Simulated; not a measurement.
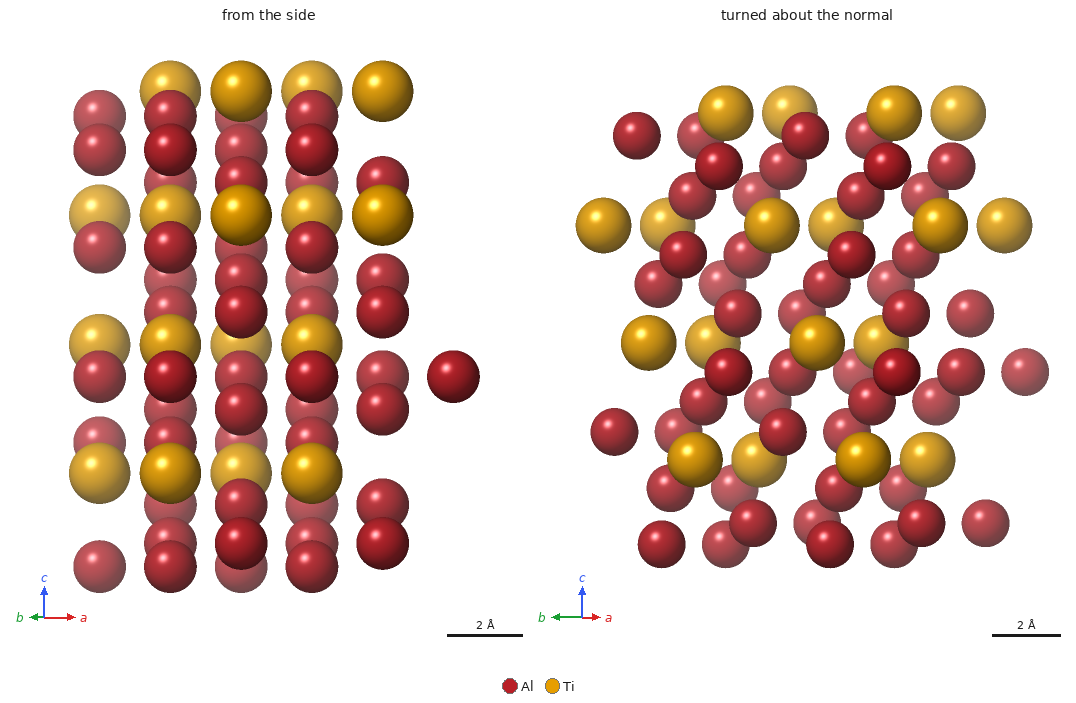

A spheres-only picture of a periodic slab, seen from the side and turned about the normal. The surface normal points up in side views; the vacuum is left out. 2×2 cells are drawn in the plane, with atoms at the edges repeated.

The cell holds 4 Ti, 12 Al. The slab was cut from bulk TiAl3 (I4/mmm).

**What is exposed at the top and at the bottom?**

The top face ends in Ti, the bottom face in Al. The faces differ, so the slab can carry a dipole.

**Estimate the thickness.**

About 13 Å from the lowest to the highest atom.

**Which (hkl) is this?**

(1 0 1).

All computed values are from DFT r2SCAN, scalar-relativistic, plane waves, PAW. Settings: cutoff 500 eV, a 10×8×1 sampling of the Brillouin zone, Gaussian smearing of 0.1 eV, no spin polarisation.

**Predict the work functions of both surfaces.**

3.03 eV at the top and 4.62 eV at the bottom.

Starting structure: a structure based on an entry of the Materials Project, from which, or from its relaxed cell, a slab was cut. The atoms were relaxed in a fixed cell with DFT r2SCAN, scalar-relativistic, plane waves, PAW.

Cost: the r2SCAN relaxation behind this (16 atoms in its input) took 5.1 min on 2 threads of Intel Xeon 6975P-C (Granite Rapids), with a peak memory of 2.3 GiB. The command was `dft run input.yaml --threads 2 --pin off --max-ram 5120MiB --backend cpu --events-out ev --progress --plain --runs-dir out`. The host was shared, so the time is rough. The program was a development build.
